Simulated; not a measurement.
System: antifluorite-type Be2C, space group Fm-3m (No. 225), 3 atoms in the primitive cell, in a cell relaxed beforehand; cubic a = 4.311 Å. Here the cell is stretched along z by ±0.5 %, with x and y held, and the atoms are carried along without relaxing. Level of theory: PBEsol, all-electron LAPW, no spin polarisation, no spin-orbit coupling, 8×8×8 k mesh, fixed occupations.

Unstrained, the conduction levels that are followed lie 1.08 eV (X) above the valence top at Γ.

How will the band edges respond?

For each 1 % of strain: +88 meV at X [001] and −50 meV at X [100]/[010]. For the X valleys E[001] − E[100] = Ξu (εzz − εxx), and the splitting is +138 meV for 1 %, so Ξu = 13.8 eV. The threefold valence top splits at 85 meV for each 1 % of strain; under tension the single level lies below the pair. With E(single) − E(pair) = 3b (εzz − εxx), b = −2.84 eV.

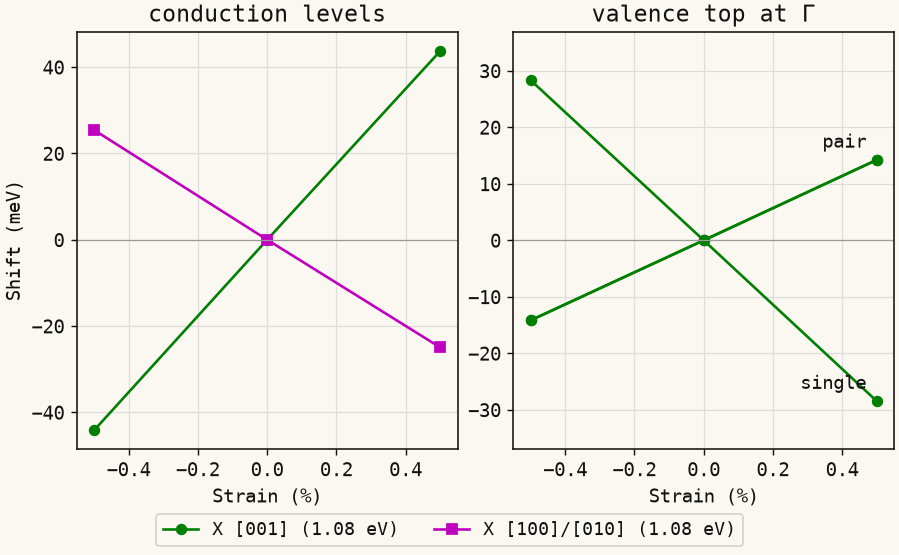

Shifts of the lowest conduction level at the points named, against the centre of the valence top at Γ (unstrained energies in the legend), and the splitting of that top about its centre. Directions are on the cubic axes. The lowest empty level at Γ is degenerate or close to the next one, and isn't followed.

LDA, GGA and most meta-GGA functionals understate gaps. Spin-orbit coupling, left out here, splits this threefold top even without strain.

Timing: 3 timed runs behind this (inputs of 3 atoms) took 1.8 to 3.1 s of wall time each, on 2 threads of Arm Neoverse V1. Launch command: `dft run input.yaml --threads 2 --pin off --max-ram 6144MiB --backend cpu --events-out ev --progress --plain --runs-dir out`. The hosts were shared with other jobs. The program was a development build.
